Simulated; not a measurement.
**KYO2: single points about a listed cell**

How do energy, forces, pressure and gap of KYO2 change under moves of single atoms, random distortions, further strains and shifts, swapped elements, distortions that keep the symmetry? Each case is one self-consistent run.

Program: an electronic-structure code. Level of theory: DFT PBE, scalar-relativistic, plane waves, PAW. These are calculated values, not measurements.

### 1 Starting point

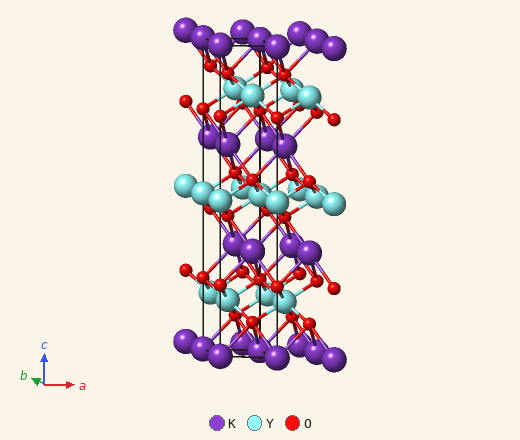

Start, viewed slightly off an axis; potassium purple, yttrium teal, oxygen red. 2×2×1 cells are drawn. Atoms on the faces are drawn again on the opposite ones. The cell drawn here is the conventional one.

As a file:

```xyz
4
Lattice="1.7282 0.9978 6.1941 -1.7282 0.9978 6.1941 0.0000 -1.9956 6.1941" Properties=species:S:1:pos:R:3 pbc="T T T"
K     0.0000    0.0000    0.0000
Y     0.0000    0.0000    9.2911
O     0.0000    0.0000    4.2503
O     0.0000    0.0000   14.3320
```

The structure comes from the Materials Project (structure only).

### 2 A distortion that keeps the symmetry

The change: strain xx, yy, zz, yz, xz, xy = +1.4, +1.4, -1.6, +0.0, +0.0, +0.0 %; atoms moved by 0.15 Å root mean square, at most 0.21 Å.

Input file input.yaml:

```yaml
crystal:
  lattice:
    - [1.7522187138, 1.0116439461, 6.0941848772]
    - [-1.7522187138, 1.0116439461, 6.0941848772]
    - [0.0, -2.0232878922, 6.0941848772]
  atoms:
    - { symbol: K, position: [0.0, 0.0, 0.0] }
    - { symbol: "Y", position: [0.5, 0.5, 0.5] }
    - { symbol: O, position: [0.2401427096, 0.2401427096, 0.2401427096] }
    - { symbol: O, position: [0.7598572904, 0.7598572904, 0.7598572904] }
basis:
  ecutwfc: 420
kpoints:
  mp_grid: { grid: [9, 9, 9] }
hamiltonian:
  xc: pbe
scf:
  occupations: { method: gaussian, width: 0.02 }
output:
  forces: true
  stress: true
  eigenvalues: true
```

On the command line:

```bash
> dft run input.yaml --threads 1 --pin off --max-ram 1331MiB --backend cpu --events-out ev --progress --plain --runs-dir out
```

The log of the run (excerpt; [...] marks lines left out):

```text
Warning: RAYON_NUM_THREADS=1 ignored (pool sized by the plan → 1); use --threads N
[...]
Pseudopotentials: kind: paw
Pseudopotential: K, paw, valence charge 9, recommended cutoff 420 eV (normal), K.paw
Pseudopotential: Y, paw, valence charge 11, recommended cutoff 420 eV (normal), Y.paw
Pseudopotential: O, paw, valence charge 6, recommended cutoff 420 eV (normal), O.paw
Functional definition: PBE
[...]
Crystal: 4 atoms, lattice volume = 64.816 Å³
Basis set: ecut = 420 eV, 1269 PW (Γ), FFT grids on a1−a3, a2−a3, a3, exchange–correlation on 48×48×90 points (8 copies of the dense FFT grid, shifted against one another)
Bands: 20, of which v1, the nominal top of the filled ones, is band 16 counted from 1 (15 counted from 0)
Symmetry: 12 space group operations
Space group: R-3m (ITA 166), of the structure as read, at distance tolerance 4.0e-5 Å
k-points: 85 of 729
[...]
SCF iter   1: F=—  HF=-6526.889954 eV  |F-HF|=—  |Δ(HF+E_count)|=         —  Δρ=1.45e-3  dr2=1.53e-3  ethr=1.77e-3  ⟨swp⟩=6.1  Hψ=8357  notcnv=0
[...]
SCF iter   6: F=-6526.888315 eV  HF=-6526.888315 eV  |F-HF|=2.21e-8  |Δ(HF+E_count)|=   1.15e-8  Δρ=5.42e-6  dr2=5.18e-8  ethr=3.13e-10  ⟨swp⟩=4.9  Hψ=7044  notcnv=0
[...]
SCF converged after 6 iterations
Free energy (F): -6526.888315 eV
[...]
E sigma→0 (E₀):  -6526.888315 eV
Fermi energy:    8.702656 eV
[...]
--- Forces (eV/Å), atoms counted from 1 ---
  atom   1  K      0.00000000     0.00000000    -0.00000000
  atom   2  Y      0.00000000     0.00000000    -0.00000000
  atom   3  O      0.00000000    -0.00000000    -2.43535784
  atom   4  O     -0.00000000     0.00000000     2.43535784
[...]
--- Stress (GPa, compression-positive) ---
       -3.617739       0.000000      -0.000000
        0.000000      -3.617739       0.000000
       -0.000000       0.000000      -4.509712
  P = ⅓ Tr σ = -3.9151 GPa (-39.151 kbar)
--- Band table (eV; the first three rows and the last of 85) ---
  k-point 0: bands = ["-33.3921", "-20.3998", "-13.6657", "-13.1040", "-13.1040", "-8.3556", "-7.8743", "-3.6310", "-3.5813", "-3.5813", "4.6275", "5.6434", "5.6434", "6.9046", "6.9488", "6.9488", "11.4591", "12.3563", "12.3563", "12.3612"]
[...]
```

Run time: 5.1 s. Hardware: 1 thread of an Arm CPU, shared host; peak memory 0.44 GiB.

### 3 A random distortion, cell strained

What differs from the listed cell: strain xx, yy, zz, yz, xz, xy = +1.4, +2.2, +1.9, +0.1, -0.1, -0.5 %; atoms moved by 0.03 Å root mean square, at most 0.04 Å.

Input file input.yaml:

```yaml
crystal:
  lattice:
    - [1.74200218, 1.016675419, 6.3094927324]
    - [-1.7622624228, 1.0339578981, 6.3123616239]
    - [0.0048369446, -2.0342809046, 6.3082929745]
  atoms:
    - { symbol: K, position: [0.0096689357, -0.0091362367, 0.0026816525] }
    - { symbol: "Y", position: [0.4938895177, 0.5098305177, 0.4961023762] }
    - { symbol: O, position: [0.232909845, 0.2298663002, 0.2228443139] }
    - { symbol: O, position: [0.7635339102, 0.7694416274, 0.7783688549] }
basis:
  ecutwfc: 420
kpoints:
  mp_grid: { grid: [9, 9, 9] }
hamiltonian:
  xc: pbe
scf:
  occupations: { method: gaussian, width: 0.02 }
output:
  forces: true
  stress: true
  eigenvalues: true
```

On the command line:

```bash
> dft run input.yaml --threads 1 --pin off --max-ram 1331MiB --backend cpu --events-out ev --progress --plain --runs-dir out
```

The log of the run (excerpt; [...] marks lines left out):

```text
Warning: RAYON_NUM_THREADS=1 ignored (pool sized by the plan → 1); use --threads N
[...]
[... 5 set-up lines as earlier in the session ...]
[...]
Crystal: 4 atoms, lattice volume = 67.652 Å³
Basis set: ecut = 420 eV, 1309 PW (Γ), FFT grids on a1−a2, a1−a3, a1, exchange–correlation on 48×48×90 points (8 copies of the dense FFT grid, shifted against one another)
Bands: 20, of which v1, the nominal top of the filled ones, is band 16 counted from 1 (15 counted from 0)
Symmetry: 1 space group operations
Space group: P1 (ITA 1), of the structure as read, at distance tolerance 4.1e-5 Å
k-points: 365 of 729 (time reversal used)
[...]
SCF iter   6: F=-6527.383719 eV  HF=-6527.383719 eV  |F-HF|=1.14e-8  |Δ(HF+E_count)|=   5.72e-8  Δρ=1.19e-5  dr2=7.90e-8  ethr=3.13e-10  ⟨swp⟩=5.0  Hψ=30360  notcnv=0
[...]
SCF converged after 6 iterations
Free energy (F): -6527.383719 eV
[...]
E sigma→0 (E₀):  -6527.383719 eV
Fermi energy:    8.672535 eV
[...]
--- Forces (eV/Å), atoms counted from 1 ---
  atom   1  K     -0.04932644     0.00265224    -0.08113029
  atom   2  Y      0.08766925    -0.05021166     0.03293922
  atom   3  O     -0.05945451    -0.09828234    -0.30810004
  atom   4  O      0.02109850     0.14583981     0.35628767
[...]
--- Stress (GPa, compression-positive) ---
       -2.982713       0.583844      -0.091956
        0.583844      -3.992725      -0.575857
       -0.091956      -0.575857      -2.721638
  P = ⅓ Tr σ = -3.2324 GPa (-32.324 kbar)
--- Band table (eV; the first three rows and the last of 365) ---
  k-point 0: bands = ["-33.1016", "-21.8322", "-13.5593", "-12.8336", "-12.8262", "-8.7502", "-7.9516", "-5.0667", "-5.0439", "-5.0269", "4.3287", "5.0102", "5.0813", "6.4769", "6.6515", "6.6847", "10.6604", "12.5102", "12.6772", "12.7933"]
[...]
```

Wall time 40 s (1 thread of an Arm CPU, shared host); peak memory 0.76 GiB.

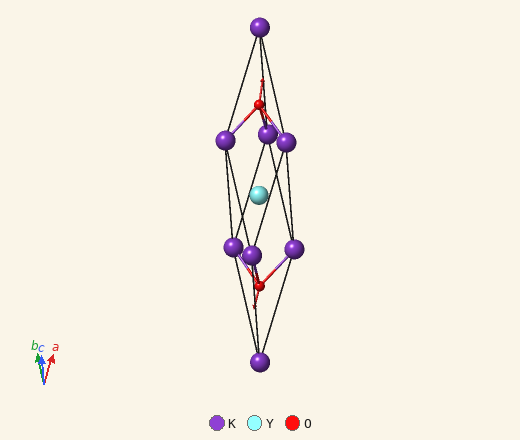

The distorted cell with the forces as red arrows; the longest stands for 0.39 eV/Å.

### 4 One element swapped, cell strained: O → S, first probe

The change: S takes all sites of O, and lengths are scaled by 1.089 as a first guess of the size; strain xx, yy, zz, yz, xz, xy = +2.4, +2.4, +5.4, +0.0, +0.0, +0.0 %; atoms moved by 0.10 Å root mean square, at most 0.14 Å.

Input file input.yaml:

```yaml
crystal:
  lattice:
    - [1.9271078234, 1.1126162206, 7.1092035429]
    - [-1.9271078234, 1.1126162206, 7.1092035429]
    - [0.0, -2.2252324412, 7.1092035429]
  atoms:
    - { symbol: K, position: [0.0, 0.0, 0.0] }
    - { symbol: "Y", position: [0.5, 0.5, 0.5] }
    - { symbol: S, position: [0.2363374364, 0.2363374364, 0.2363374364] }
    - { symbol: S, position: [0.7636625636, 0.7636625636, 0.7636625636] }
basis:
  ecutwfc: 420
kpoints:
  mp_grid: { grid: [6, 6, 6] }
hamiltonian:
  xc: pbe
scf:
  occupations: { method: gaussian, width: 0.1 }
output:
  forces: true
  stress: true
  eigenvalues: true
```

On the command line:

```bash
> dft run input.yaml --threads 1 --pin off --max-ram 1331MiB --backend cpu --events-out ev --progress --plain --runs-dir out
```

The log of the run (excerpt; [...] marks lines left out):

```text
Warning: RAYON_NUM_THREADS=1 ignored (pool sized by the plan → 1); use --threads N
[...]
[... 3 set-up lines as earlier in the session ...]
Pseudopotential: S, paw, valence charge 6, recommended cutoff 420 eV (normal), S.paw
[... 1 set-up line as earlier in the session ...]
[...]
Crystal: 4 atoms, lattice volume = 91.458 Å³
Basis set: ecut = 420 eV, 1811 PW (Γ), FFT grids on a1−a3, a2−a3, a3, exchange–correlation on 54×54×100 points (8 copies of the dense FFT grid, shifted against one another)
Bands: 20, of which v1, the nominal top of the filled ones, is band 16 counted from 1 (15 counted from 0)
[... 1 set-up line as earlier in the session ...]
Space group: R-3m (ITA 166), of the structure as read, at distance tolerance 4.5e-5 Å
k-points: 32 of 216
[...]
SCF iter   6: F=-7197.941245 eV  HF=-7197.941245 eV  |F-HF|=5.61e-9  |Δ(HF+E_count)|=   6.96e-8  Δρ=1.94e-6  dr2=3.49e-9  ethr=1.99e-10  ⟨swp⟩=2.1  Hψ=2367  notcnv=0
[...]
SCF converged after 6 iterations
Free energy (F): -7197.941245 eV
[...]
E sigma→0 (E₀):  -7197.941245 eV
Fermi energy:    7.895966 eV
[...]
--- Forces (eV/Å), atoms counted from 1 ---
  atom   1  K      0.00000000     0.00000000     0.00000000
  atom   2  Y     -0.00000000     0.00000000     0.00000000
  atom   3  S      0.00000000     0.00000000     0.26603254
  atom   4  S      0.00000000    -0.00000000    -0.26603254
[...]
--- Stress (GPa, compression-positive) ---
        9.016234       0.000000       0.000000
        0.000000       9.016234      -0.000000
        0.000000      -0.000000       7.393192
  P = ⅓ Tr σ = 8.4752 GPa (84.752 kbar)
--- Band table (eV; the first three rows and the last of 32) ---
  k-point 0: bands = ["-34.1610", "-21.8607", "-14.3269", "-14.1111", "-14.1111", "-5.7546", "-5.2698", "-5.2698", "-4.8227", "-3.4109", "3.5487", "5.1384", "5.1384", "6.4678", "6.8889", "6.8889", "10.4133", "10.4187", "10.4187", "11.5013"]
[...]
```

It took 3 s on 1 thread of an Arm CPU, shared host; peak memory 0.43 GiB.

### 5 One element swapped, cell strained: O → S

input.yaml, as its differences from that of step 4:

```diff
@@ -13,3 +13,3 @@
 kpoints:
-  mp_grid: { grid: [6, 6, 6] }
+  mp_grid: { grid: [9, 9, 9] }
 hamiltonian:
@@ -17,3 +17,3 @@
 scf:
-  occupations: { method: gaussian, width: 0.1 }
+  occupations: { method: gaussian, width: 0.02 }
 output:
```

On the command line:

```bash
> dft run input.yaml --threads 1 --pin off --max-ram 1331MiB --backend cpu --events-out ev --progress --plain --runs-dir out
```

The log of the run (excerpt; [...] marks lines left out):

```text
Warning: RAYON_NUM_THREADS=1 ignored (pool sized by the plan → 1); use --threads N
[...]
[... 5 set-up lines as earlier in the session ...]
[...]
Crystal: 4 atoms, lattice volume = 91.458 Å³
Basis set: ecut = 420 eV, 1811 PW (Γ), FFT grids on a1−a3, a2−a3, a3, exchange–correlation on 54×54×100 points (8 copies of the dense FFT grid, shifted against one another)
Bands: 20, of which v1, the nominal top of the filled ones, is band 16 counted from 1 (15 counted from 0)
[... 2 set-up lines as earlier in the session ...]
k-points: 85 of 729
[...]
SCF iter   6: F=-7197.943242 eV  HF=-7197.943242 eV  |F-HF|=5.87e-9  |Δ(HF+E_count)|=   6.95e-8  Δρ=1.96e-6  dr2=3.58e-9  ethr=1.91e-10  ⟨swp⟩=2.0  Hψ=6218  notcnv=0
[...]
SCF converged after 6 iterations
Free energy (F): -7197.943242 eV
[...]
E sigma→0 (E₀):  -7197.943242 eV
Fermi energy:    7.913514 eV
[...]
--- Forces (eV/Å), atoms counted from 1 ---
  atom   1  K      0.00000000     0.00000000     0.00000000
  atom   2  Y     -0.00000000     0.00000000     0.00000000
  atom   3  S      0.00000000     0.00000000     0.26661184
  atom   4  S      0.00000000    -0.00000000    -0.26661184
[...]
--- Stress (GPa, compression-positive) ---
        8.991770       0.000000       0.000000
        0.000000       8.991770      -0.000000
        0.000000      -0.000000       7.399494
  P = ⅓ Tr σ = 8.4610 GPa (84.610 kbar)
--- Band table (eV; the first three rows and the last of 85) ---
  k-point 0: bands = ["-34.1596", "-21.8608", "-14.3254", "-14.1099", "-14.1099", "-5.7549", "-5.2699", "-5.2699", "-4.8239", "-3.4120", "3.5481", "5.1377", "5.1377", "6.4668", "6.8877", "6.8877", "10.4136", "10.4191", "10.4191", "11.5008"]
[...]
```

It took 7 s on 1 thread of an Arm CPU, shared host; peak memory 0.49 GiB.

### 6 A single atom displaced

Against the listed cell: atom 3 (O) moved by 0.04 Å.

Input file input.yaml:

```yaml
crystal:
  lattice:
    - [1.7282479152, 0.9978043991, 6.1940956399]
    - [-1.7282479152, 0.9978043991, 6.1940956399]
    - [0.0, -1.9956087982, 6.1940956399]
  atoms:
    - { symbol: K, position: [0.0, 0.0, 0.0] }
    - { symbol: "Y", position: [0.5, 0.5, 0.5] }
    - { symbol: O, position: [0.2417458555, 0.2157079245, 0.22872689] }
    - { symbol: O, position: [0.77127311, 0.77127311, 0.77127311] }
basis:
  ecutwfc: 420
kpoints:
  mp_grid: { grid: [9, 9, 9] }
hamiltonian:
  xc: pbe
scf:
  occupations: { method: gaussian, width: 0.02 }
output:
  forces: true
  stress: true
  eigenvalues: true
```

On the command line:

```bash
> dft run input.yaml --threads 1 --pin off --max-ram 1331MiB --backend cpu --events-out ev --progress --plain --runs-dir out
```

The log of the run (excerpt; [...] marks lines left out):

```text
Warning: RAYON_NUM_THREADS=1 ignored (pool sized by the plan → 1); use --threads N
[...]
[... 5 set-up lines as earlier in the session ...]
[...]
Crystal: 4 atoms, lattice volume = 64.089 Å³
Basis set: ecut = 420 eV, 1245 PW (Γ), FFT grids on a1−a3, a2−a3, a3, exchange–correlation on 48×48×90 points (8 copies of the dense FFT grid, shifted against one another)
Bands: 20, of which v1, the nominal top of the filled ones, is band 16 counted from 1 (15 counted from 0)
[... 1 set-up line as earlier in the session ...]
Space group: P1 (ITA 1), of the structure as read, at distance tolerance 4.0e-5 Å
k-points: 365 of 729 (time reversal used)
[...]
SCF iter   7: F=-6527.405555 eV  HF=-6527.405555 eV  |F-HF|=1.56e-8  |Δ(HF+E_count)|=   1.69e-8  Δρ=5.30e-6  dr2=1.85e-8  ethr=3.13e-10  ⟨swp⟩=4.0  Hψ=22566  notcnv=0
[...]
SCF converged after 7 iterations
Free energy (F): -6527.405555 eV
[...]
E sigma→0 (E₀):  -6527.405555 eV
Fermi energy:    9.286418 eV
[...]
--- Forces (eV/Å), atoms counted from 1 ---
  atom   1  K      0.02184687     0.00127753     0.00240799
  atom   2  Y      0.10882076    -0.01022425    -0.01445531
  atom   3  O     -0.22531203     0.00944188     0.08245779
  atom   4  O      0.09463717    -0.00049510    -0.07041053
[...]
--- Stress (GPa, compression-positive) ---
        2.161517      -0.178531      -0.717507
       -0.178531       2.127390       0.038948
       -0.717507       0.038948       1.984511
  P = ⅓ Tr σ = 2.0911 GPa (20.911 kbar)
--- Band table (eV; the first three rows and the last of 365) ---
  k-point 0: bands = ["-32.2150", "-21.1928", "-12.8299", "-11.9330", "-11.9273", "-8.2787", "-7.3105", "-4.3927", "-4.3475", "-4.3423", "4.7702", "5.4577", "5.4882", "7.0248", "7.2399", "7.2480", "11.5435", "13.3526", "13.4337", "13.5419"]
[...]
```

Wall time 42 s (1 thread of an Arm CPU, shared host); peak memory 0.74 GiB.

### 7 A distortion that keeps the symmetry

Against the listed cell: strain xx, yy, zz, yz, xz, xy = -2.5, -2.5, +3.5, +0.0, +0.0, +0.0 %; atoms moved by 0.15 Å root mean square, at most 0.21 Å.

Input file input.yaml:

```yaml
crystal:
  lattice:
    - [1.6843504182, 0.9724601674, 6.408411349]
    - [-1.6843504182, 0.9724601674, 6.408411349]
    - [0.0, -1.9449203347, 6.408411349]
  atoms:
    - { symbol: K, position: [0.0, 0.0, 0.0] }
    - { symbol: "Y", position: [0.5, 0.5, 0.5] }
    - { symbol: O, position: [0.2401427096, 0.2401427096, 0.2401427096] }
    - { symbol: O, position: [0.7598572904, 0.7598572904, 0.7598572904] }
basis:
  ecutwfc: 420
kpoints:
  mp_grid: { grid: [9, 9, 9] }
hamiltonian:
  xc: pbe
scf:
  occupations: { method: gaussian, width: 0.02 }
output:
  forces: true
  stress: true
  eigenvalues: true
```

On the command line:

```bash
> dft run input.yaml --threads 1 --pin off --max-ram 1331MiB --backend cpu --events-out ev --progress --plain --runs-dir out
```

The log of the run (excerpt; [...] marks lines left out):

```text
Warning: RAYON_NUM_THREADS=1 ignored (pool sized by the plan → 1); use --threads N
[...]
[... 5 set-up lines as earlier in the session ...]
[...]
Crystal: 4 atoms, lattice volume = 62.980 Å³
Basis set: ecut = 420 eV, 1245 PW (Γ), FFT grids on a1−a3, a2−a3, a3, exchange–correlation on 48×48×90 points (8 copies of the dense FFT grid, shifted against one another)
Bands: 20, of which v1, the nominal top of the filled ones, is band 16 counted from 1 (15 counted from 0)
[... 2 set-up lines as earlier in the session ...]
k-points: 85 of 729
[...]
SCF iter   6: F=-6526.736360 eV  HF=-6526.736360 eV  |F-HF|=1.23e-8  |Δ(HF+E_count)|=   4.85e-7  Δρ=7.07e-6  dr2=4.61e-8  ethr=3.13e-10  ⟨swp⟩=5.0  Hψ=7265  notcnv=0
[...]
SCF converged after 6 iterations
Free energy (F): -6526.736360 eV
[...]
E sigma→0 (E₀):  -6526.736360 eV
Fermi energy:    8.981615 eV
[...]
--- Forces (eV/Å), atoms counted from 1 ---
  atom   1  K      0.00000000     0.00000000     0.00000000
  atom   2  Y      0.00000000    -0.00000000     0.00000000
  atom   3  O      0.00000000    -0.00000000    -2.69191247
  atom   4  O     -0.00000000     0.00000000     2.69191247
[...]
--- Stress (GPa, compression-positive) ---
        3.813820       0.000000      -0.000000
        0.000000       3.813820      -0.000000
       -0.000000      -0.000000     -11.159093
  P = ⅓ Tr σ = -1.1772 GPa (-11.772 kbar)
--- Band table (eV; the first three rows and the last of 85) ---
  k-point 0: bands = ["-32.9250", "-20.2391", "-13.2386", "-12.5758", "-12.5758", "-8.0981", "-7.5382", "-3.3624", "-3.2948", "-3.2948", "4.8031", "6.1879", "6.1879", "7.0731", "7.3750", "7.3750", "11.7085", "12.6461", "12.8064", "12.8064"]
[...]
```

It took 4.7 s on 1 thread of an Arm CPU, shared host; peak memory 0.44 GiB.

### 8 A distortion of lower symmetry

What differs from the listed cell: strain xx, yy, zz, yz, xz, xy = +2.6, +3.2, -3.1, +0.0, +0.1, -0.5 %; atoms moved by 0.10 Å root mean square, at most 0.11 Å.

Input file input.yaml:

```yaml
crystal:
  lattice:
    - [1.7724407128, 1.0233263096, 6.0035584802]
    - [-1.7730944502, 1.0422679067, 6.0006895887]
    - [0.0160770356, -2.0566747186, 6.0006871961]
  atoms:
    - { symbol: K, position: [0.0, 0.0201050642, -0.0201050642] }
    - { symbol: "Y", position: [0.5, 0.4682211664, 0.5317788336] }
    - { symbol: O, position: [0.239574883, 0.2375675945, 0.2258938251] }
    - { symbol: O, position: [0.760425117, 0.7741061749, 0.7624324055] }
basis:
  ecutwfc: 420
kpoints:
  mp_grid: { grid: [9, 9, 9] }
hamiltonian:
  xc: pbe
scf:
  occupations: { method: gaussian, width: 0.02 }
output:
  forces: true
  stress: true
  eigenvalues: true
```

On the command line:

```bash
> dft run input.yaml --threads 1 --pin off --max-ram 1331MiB --backend cpu --events-out ev --progress --plain --runs-dir out
```

The log of the run (excerpt; [...] marks lines left out):

```text
Warning: crystal.lattice misses the space group found at crystal.symmetry.tolerance 1.0e-5 in a digit that the deck types, which is why this is a warning: making the lattice exact moves one of its numbers by a whole unit of that number's last typed decimal, or more. The operation that it [...]
Warning: RAYON_NUM_THREADS=1 ignored (pool sized by the plan → 1); use --threads N
[...]
[... 5 set-up lines as earlier in the session ...]
[...]
Crystal: 4 atoms, lattice volume = 65.739 Å³
Basis set: ecut = 420 eV, 1259 PW (Γ), FFT grids on a1−a3, −a1+a2, a1, exchange–correlation on 48×48×90 points (8 copies of the dense FFT grid, shifted against one another)
Bands: 20, of which v1, the nominal top of the filled ones, is band 16 counted from 1 (15 counted from 0)
[...]
SCF iter   1: F=—  HF=-6527.198326 eV  |F-HF|=—  |Δ(HF+E_count)|=         —  Δρ=1.30e-3  dr2=1.17e-3  ethr=1.77e-3  ⟨swp⟩=6.1  Hψ=20636  notcnv=0
[...]
SCF iter   6: F=-6527.196666 eV  HF=-6527.196666 eV  |F-HF|=3.52e-9  |Δ(HF+E_count)|=   2.38e-7  Δρ=3.51e-6  dr2=5.86e-9  ethr=3.13e-10  ⟨swp⟩=5.1  Hψ=18072  notcnv=0
[...]
SCF converged after 6 iterations
Free energy (F): -6527.196666 eV
[...]
E sigma→0 (E₀):  -6527.196666 eV
Fermi energy:    8.796112 eV
[...]
--- Forces (eV/Å), atoms counted from 1 ---
  atom   1  K      0.07383786    -0.12789092     0.00000000
  atom   2  Y     -0.16420910     0.28441851    -0.00000001
  atom   3  O     -0.08347435    -0.15256917    -1.13284451
  atom   4  O      0.17386592    -0.00399364     1.13284452
[...]
--- Stress (GPa, compression-positive) ---
       -4.863161       0.498245      -0.554967
        0.498245      -5.438484      -0.320410
       -0.554967      -0.320410       0.935025
  P = ⅓ Tr σ = -3.1222 GPa (-31.222 kbar)
--- Band table (eV; the first three rows and the last of 205) ---
  k-point 0: bands = ["-33.1602", "-20.9567", "-13.5578", "-12.9143", "-12.8990", "-8.4825", "-7.8536", "-4.2314", "-4.1839", "-4.1718", "4.5864", "5.2787", "5.3326", "6.7758", "6.7829", "6.8338", "11.2007", "12.4948", "12.6184", "13.0663"]
[...]
```

Run time: 23 s. Hardware: 1 thread of an Arm CPU, shared host; peak memory 0.59 GiB.

### 9 Summary of results

| step | case | energy (meV/atom) | pressure (GPa) | largest force (eV/Å) | gap on the mesh (eV) |
| --- | --- | --- | --- | --- | --- |
| 2 | a distortion that keeps the symmetry | +0.0 | -3.9 | 2.44 | 3.51 |
| 3 | a random distortion, cell strained | -123.9 | -3.2 | 0.39 | 3.98 |
| 5 | one element swapped, cell strained: O → S | n/a | 8.5 | 0.27 | 2.05 |
| 6 | a single atom displaced | -129.3 | 2.1 | 0.24 | 4.08 |
| 7 | a distortion that keeps the symmetry | +38.0 | -1.2 | 2.69 | 3.21 |
| 8 | a distortion of lower symmetry | -77.1 | -3.1 | 1.15 | 3.92 |

Energies are counted from step 2, with the smearing taken to zero. Other atoms or functionals have another zero of energy (n/a). 

Among the distorted cells of the listed formula and level the largest force, 2.69 eV/Å, comes in step 7, shared by 2 atoms. Among the distorted cells of the listed formula and level the gap runs from 3.21 eV to 4.08 eV.

These are semilocal Kohn-Sham gaps, which aren't the measured quantity. Such gaps usually fall short of the measured ones.
